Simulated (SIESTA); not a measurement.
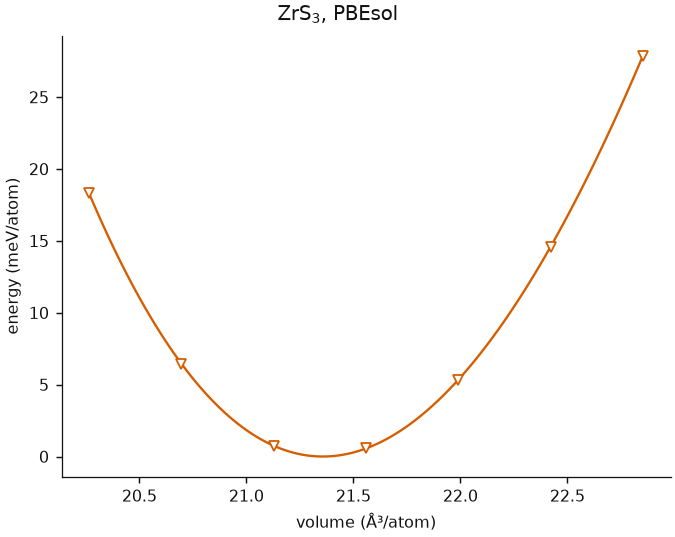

Plotted: energy against volume for ZrS₃, space group P2_1/m (No. 11).

The given structure:
```cif
data_structure
_symmetry_space_group_name_H-M 'P 1'
_symmetry_Int_Tables_number 1
_cell_length_a 5.1785
_cell_length_b 3.6516
_cell_length_c 9.1979
_cell_angle_alpha 90.000
_cell_angle_beta 97.422
_cell_angle_gamma 90.000
_cell_volume 172.47
loop_
_atom_site_label
_atom_site_type_symbol
_atom_site_fract_x
_atom_site_fract_y
_atom_site_fract_z
_atom_site_occupancy
Zr1 Zr 0.71524 0.25000 0.34821 1
Zr2 Zr 0.28476 0.75000 0.65179 1
S1 S 0.47662 0.75000 0.17619 1
S2 S 0.52338 0.25000 0.82381 1
S3 S 0.76214 0.75000 0.55279 1
S4 S 0.23786 0.25000 0.44721 1
S5 S 0.12574 0.25000 0.82409 1
S6 S 0.87426 0.75000 0.17591 1
```

Computed with SIESTA 5.4.2: DFT in numerical atomic orbitals with pseudopotentials, no spin polarisation; energies at scaled volumes of the given cell, shape and fractions fixed, counted from the fit's minimum, third-order Birch-Murnaghan fit. Level: PBEsol.

k mesh 4×5×2; occupations Fermi–Dirac; smearing width 0.05 eV; potentials PseudoDojo 0.4 standard, converted to PSML, two zetas on semicore shells; program settings basis DZP, mesh cutoff 800 Ry.

From this curve and the settings, what does the calculation give for the pressure at the same points?

The pressure falls from 5.62 GPa at volume 20.27 Å³/atom to −5.63 GPa at 22.85 Å³/atom, and changes sign near 21.36 Å³/atom.

```csv
volume (Å³/atom),pressure (GPa)
20.27,5.62
20.70,3.23
21.13,1.06
21.56,-0.88
21.99,-2.63
22.42,-4.21
22.85,-5.63
```

Limits of the calculation: mulliken charges of long orbitals; the atomic fractions, and in a volume scan the shape, are frozen while scaling, which makes layered, chain and framework solids too stiff.

The PBEsol equation of state behind this (8 atoms in its input) needed 16 min of wall time on one thread of Arm Neoverse V1. The host was shared with other jobs, which can slow a run.
